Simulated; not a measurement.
# A point defect in SnO2: what the electrons do

Supercell: a = 7.56 Å, b = 7.56 Å, c = 11.56 Å, α = 73.48°, β = 73.48°, γ = 80.18°.

Computed with an electronic-structure code, DFT PBE, scalar-relativistic, plane waves, PAW.

Core electrons are frozen (PAW), so the maps are meaningful between the atoms, not at the nuclei.

### 1. The defect

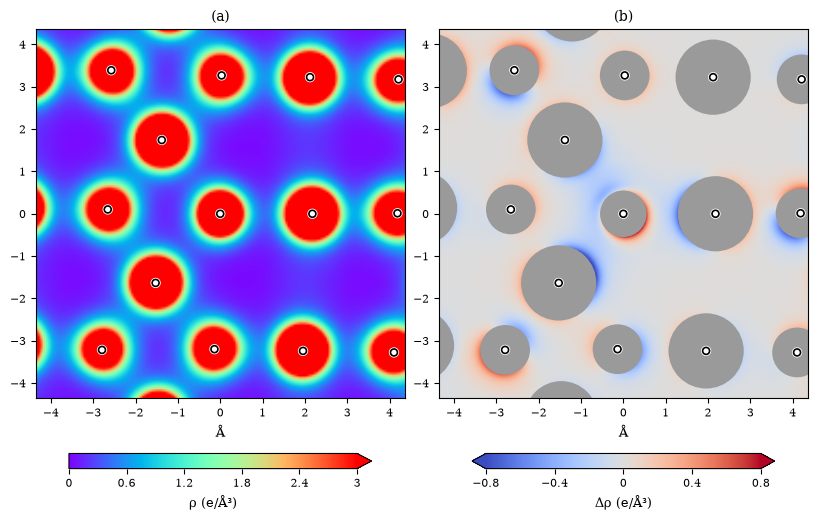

A point defect in SnO2, in a 48-site supercell (relaxed): (a) valence pseudo-density and (b) its difference from the perfect crystal, on a plane through the defect site (centre) and two of its neighbours; periodic copies of the defect may show near the edges. Circles mark nuclei; grey discs cover the cores in (b).

Host space group Pnnm; k mesh 2×2×1, Gaussian smearing of 0.05 eV; spin-polarised. The host cell comes from a database of computed structures, not from a measurement. Periodic copies of the defect are only 7.6 Å apart, so its states may overlap. The defect started at one place with small seeded moments; other sites and spin states weren't tried.

Q: Which defect is it: F on an oxygen site, a tin vacancy or interstitial Li?

A: F on an oxygen site: the site holds an atom whose density differs from that of its host twins. Counted by group (filled d shells left out), the cell holds 1 valence electron more than the perfect one, and no moment. The electron count is odd, yet no moment remains: both spins share partly filled bands (by smearing, or filled at some k-points only), which isn't shown to be the ground state.

### 2. States near the Fermi level

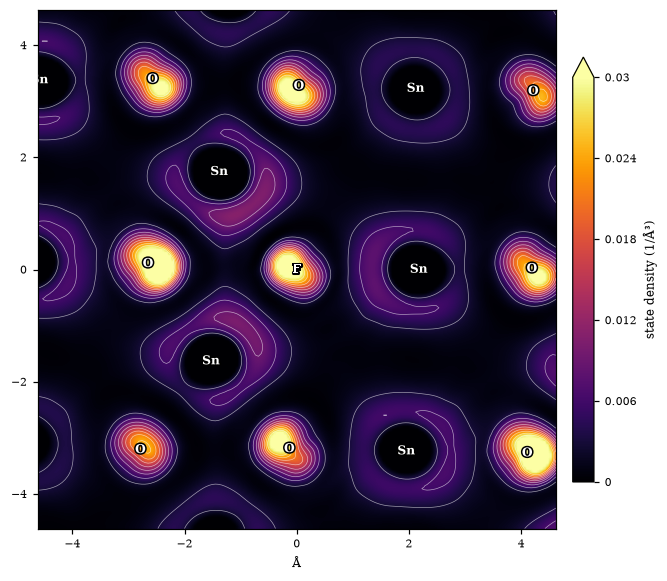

F on an oxygen site in SnO2 (48-site supercell, relaxed). Density of the Kohn–Sham states between −0.25 and +0.25 eV from the Fermi level, scaled to one electron: a map on a plane through the defect site (centre) and two of its neighbours; periodic copies of the defect may show near the edges.

Q: Is this a localised defect state, and where does it sit?

A: The summed density of these states is spread over much of the cell: about 10 % lies on the four atoms within 2.3 Å of the site, out of 48.
- Shares are sums over atomic cells sized by the Bader volumes.
- Projected on a minimal set of atomic orbitals, a measure other than the cells, its character is Sn 5s (45 %), O 2p (30 %) and O 2s (15 %).
- The window holds 2.0 one-electron states a cell.
- The perfect supercell's gap on this k mesh is 0.8 eV (semilocal functionals narrow gaps, and a coarse mesh can miss the band edges).
- The defect cell has no gap at its Fermi level, and these states belong to a host band.

### 3. Changing the charge

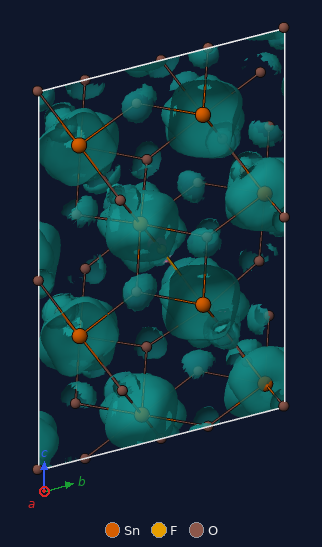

F on an oxygen site in SnO2 (48-site supercell, charge +1 at the neutral defect's positions). Change of density from the neutral defect, for each electron removed, positive where density is lost: teal surfaces at +0.003 and pink ones at −0.003 1/Å³, in the supercell (defect at the centre) seen along the a axis (the regions close to the nuclei are left out). Cores are masked to 0.9 Å (Sn), 0.6 Å (F) and 0.6 Å (O).

Host space group Pnnm; k mesh 2×2×1, Gaussian smearing of 0.05 eV; spin-polarised; the charge is compensated by a uniform background, with no correction for the cell's size. The host cell comes from a database of computed structures, not from a measurement. Periodic copies of the defect are only 7.6 Å apart, so its states may overlap. The defect started at one place with small seeded moments; other sites and spin states weren't tried.

Q: Where does the charge come from or go?

A: The map is the change of the whole density, so it holds the host's screening as well as the carrier: under 10 % of it stands above the even share that like atoms far from the site hold, and about 10 % lies on the four atoms within 2.3 Å of the site, out of 48.
- Shares are sums over atomic cells sized by the Bader volumes.
- Neither charge state keeps a moment in this calculation; in the one with an odd electron count both spins share partly filled bands, which isn't shown to be the ground state.
- The neutral cell has no gap at its Fermi level: its highest electrons sit in a partly filled band, so moments needn't be whole; PBE's narrow gaps, its spreading of carriers and the small cell can add to this.

Cost: 5 timed runs behind this (inputs of 48 atoms) needed 11 s to 2.8 min of wall time each (median 2.6 min), on 4 threads of Arm Neoverse V1. Launch command: `dft run input.yaml --threads 4 --pin off --max-ram 10240MiB --backend cpu --events-out ev --progress --plain --runs-dir out`. The machines were shared, and the program was a development build.
